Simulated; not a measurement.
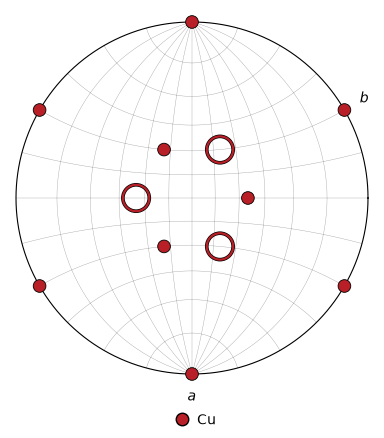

For Cu, the end point of a relaxation with the program, DFT PBE+D3(BJ), scalar-relativistic, plane waves, PAW: directions from one copper atom at (0, 0, 0) to its bonded neighbours, in stereographic projection down c (filled: above the plane of the page or in it, open: below). Geometry calculated from the standardised cell; symmetry tolerance 0.002 Å.

Neighbours are counted up to 2.82 Å for Cu.

```cif
data_structure
_symmetry_space_group_name_H-M 'P 1'
_symmetry_Int_Tables_number 1
_cell_length_a 2.5195
_cell_length_b 2.5195
_cell_length_c 8.2333
_cell_angle_alpha 90.000
_cell_angle_beta 90.000
_cell_angle_gamma 120.000
_cell_volume 45.26
loop_
_atom_site_label
_atom_site_type_symbol
_atom_site_fract_x
_atom_site_fract_y
_atom_site_fract_z
_atom_site_occupancy
Cu1 Cu 0.00000 0.00000 0.00000 1
Cu2 Cu 0.33333 0.66667 0.25000 1
Cu3 Cu 0.00000 0.00000 0.50000 1
Cu4 Cu 0.66667 0.33333 0.75000 1
```

Question: How many neighbours are there, and at what angles?

Answer: 12: 12 Cu at 2.52 Å. Angles between bonds: 60° (24×), 90° (12×), 120° (24×), 180° (6×).

Question: What is the site's symmetry in the crystal?

Answer: Point group -3m (D3d), order 12: one threefold axis, three twofold axes, three mirror planes, an inversion centre. In P6₃/mmc, No. 194 this is Wyckoff position 2a.

Timing: the PBE+D3(BJ) cell relaxation behind this (4 atoms in its input) took 88 s of wall time on one thread of Arm Neoverse V1. Command: `dft run input.yaml --threads 1 --pin off --max-ram 2560MiB --backend cpu --events-out ev --progress --plain --runs-dir out`. The host was shared with other jobs. The program was a development build.
